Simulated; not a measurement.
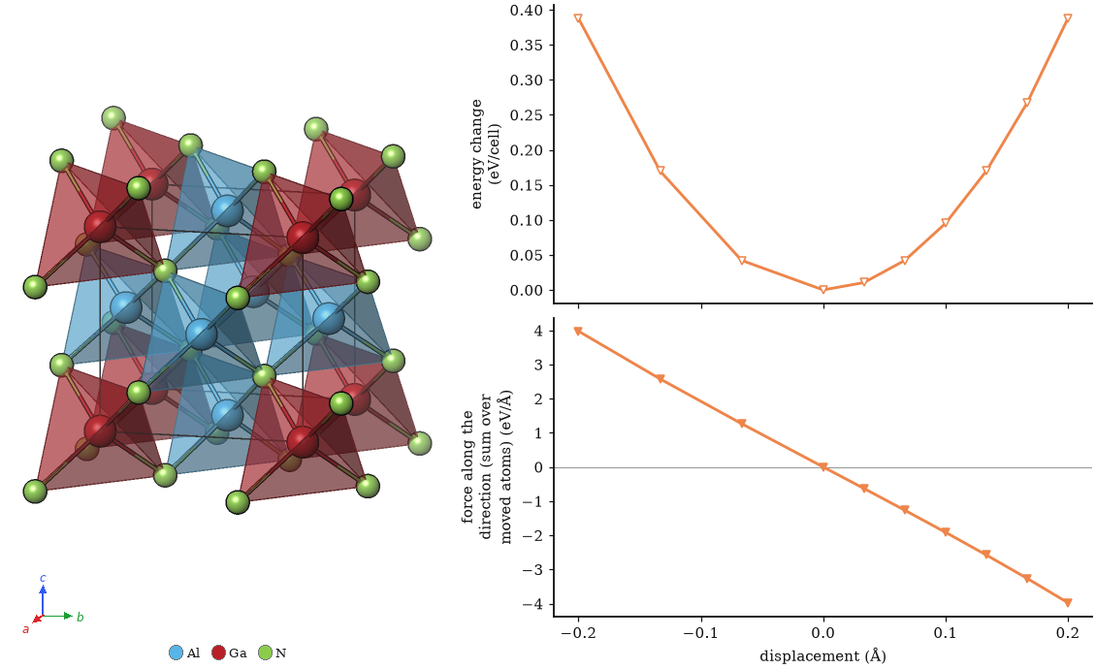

The plot gives the computed energy change and force along the direction (sum over moved atoms) against displacement for Al₃GaN₄, space group P-43m (No. 215). The cell is drawn beside the plot.

The given structure:
```xyz
8
Lattice="4.4012 0.0000 0.0000 0.0000 4.4012 0.0000 0.0000 0.0000 4.4012" Properties=species:S:1:pos:R:3 pbc="T T T"
Al    2.2006    2.2006    0.0000
Al    2.2006    0.0000    2.2006
Al    0.0000    2.2006    2.2006
Ga    0.0000    0.0000    0.0000
N     3.2765    3.2765    1.1247
N     3.2765    1.1247    3.2765
N     1.1247    3.2765    3.2765
N     1.1247    1.1247    1.1247
```

Calculation: one atom of a crystal moved along a line, all else fixed, by plane-wave density functional theory with PAW datasets, free energies less that of the undisturbed cell; scalar-relativistic. Level: r2SCAN, no spin polarisation.

```
       setting                                        value
   wave cutoff                                       500 eV
        k mesh                                        6×6×6
   occupations                                     Gaussian
smearing width                                      0.05 eV
       k shift                       (0, 0, 0) (mesh steps)
         start                                      relaxed
    moved atom                                            4
     direction  (0.7071, 0.7071, 0) (Cartesian unit vector)
```

The points at displacement −0.1333, 0.0667 and 0.2 follow from computed ones by symmetry.

Q: Is the given structure stable along this path?

A: Yes: the energy rises on both sides of the starting structure, which is therefore a minimum along this path.

Q: How does the force along the direction (sum over moved atoms) vary with displacement?

A: It falls from 3.98 eV/Å at displacement −0.2000 Å to −3.98 eV/Å at 0.2000 Å, and changes sign near 0.000 Å.

Q: What does the calculation give for the harmonic force constant k (E = k x²/2 near the start)?

A: 18.9 eV/Å².

Cost: 7 of the runs behind this (r2SCAN single point; inputs of 8 atoms) took 11 to 27 s of wall time each (median 21 s), on 2 threads of Intel Xeon Platinum 8259CL (Skylake/Cascade Lake). Launch command: `dft run input.yaml --threads 2 --pin off --max-ram 5120MiB --backend cpu --events-out ev --progress --plain --runs-dir out`. The hosts were shared, and the program was a development build.
